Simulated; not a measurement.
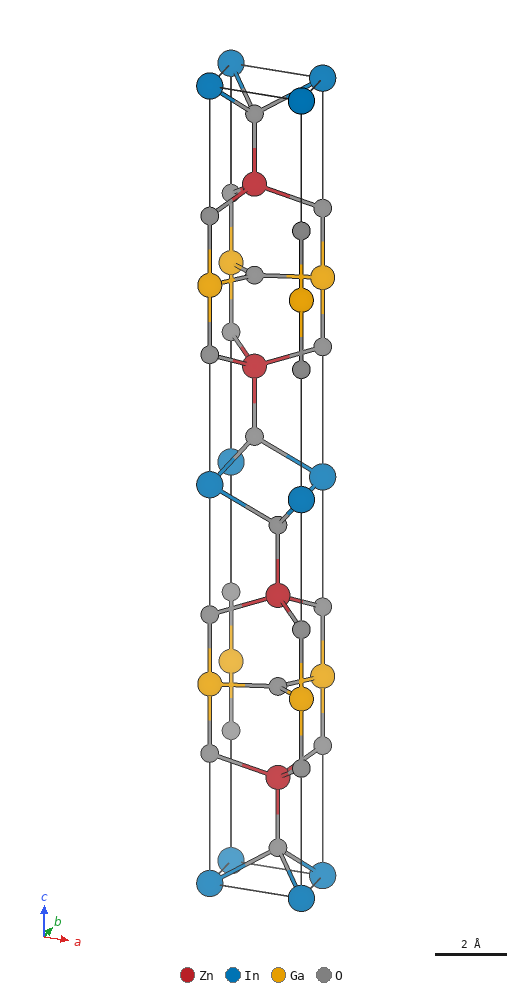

Structure drawing (ball-and-stick), viewed slightly off an axis. Lines trace the edges of the conventional unit cell.

Cell constants: a = 3.41 Å, b = 3.41 Å, c = 23.08 Å, α = 90.00°, β = 90.00°, γ = 120.00°.

Pairs joined by sticks: Ga–O up to 2.44 Å, In–O up to 2.70 Å, O–Zn up to 2.44 Å (cut-off distances).

The composition is Zn$_{2}$InGaO$_{5}$.

Name the space group.

P6_3/mmc (No. 194).

In how many dimensions do the bonds extend?

The bonds build a three-dimensional framework.

Source of the structure: a structure listed in the Materials Project. It was relaxed at fixed volume with the program, DFT r2SCAN, scalar-relativistic, plane waves, PAW.

At this level of theory the run's own cell isn't at rest (stretched, at -13 GPa), so its distances can differ from those at equilibrium, the more so the softer the solid.

Time and hardware: the r2SCAN fixed-volume relaxation behind this (18 atoms in its input) took 2.2 min of wall time on 4 threads of Intel Xeon Platinum 8259CL (Skylake/Cascade Lake), with a peak memory of 2 GiB. The host was shared, so the time is rough. The program was a development build.
